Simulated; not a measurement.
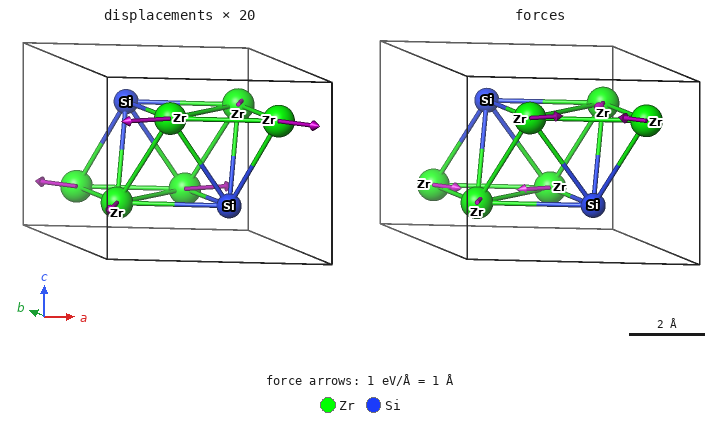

Left: crystalline Zr3Si (set up in P6_3/mmc) in its unrelaxed database cell, with purple arrows for the displacements applied to it (without the part that the change of the cell carries along). Right: the displaced structure with the computed forces. Besides, the cell is strained by +0.4 % along c and +3.4 % across it (volume +7.3 %). Style: ball-and-stick. Shown: the cell of the calculation, slightly off an axis.

These are results of DFT r2SCAN, scalar-relativistic, plane waves, PAW, not measurements. Settings: plane-wave cutoff 500 eV; k-point mesh 6 × 6 × 8; occupations gaussian; smearing width 0.1 eV; no spin polarisation.

Question: Describe the distortion and the response.

Answer: The Zr atoms are displaced by 0.07 Å relative to the cell. No relaxation follows. It costs 72.0 meV per atom. The pressure goes from −1.2 to −7.2 GPa. The principal stresses (compression positive) are −4.9 GPa along c and −8.3 GPa across it. The largest forces, 0.98 eV/Å, act on 6 Zr atoms of the calculation's cell. The forces point straight back along the displacements (cosine −1.00). Near-neighbour distances before and after: Zr–Zr 2.947 → 3.171 Å, Si–Zr 3.059 → 3.162 Å, Si–Zr 3.012 → 3.095 Å, Zr–Zr 3.170 → 3.153 Å. The space group stays P6_3/mmc (No. 194).

Run times: of two timed runs behind this (r2SCAN single point; inputs of 8 atoms), the shorter took 49 s of wall time and the longer 58 s, on one thread of Intel Xeon at 2.7 GHz. Launch command: `dft run input.yaml --threads 1 --pin off --max-ram 2560MiB --backend cpu --events-out ev --progress --plain --runs-dir out`. The hosts were shared, so the times are rough. The program was a development build.
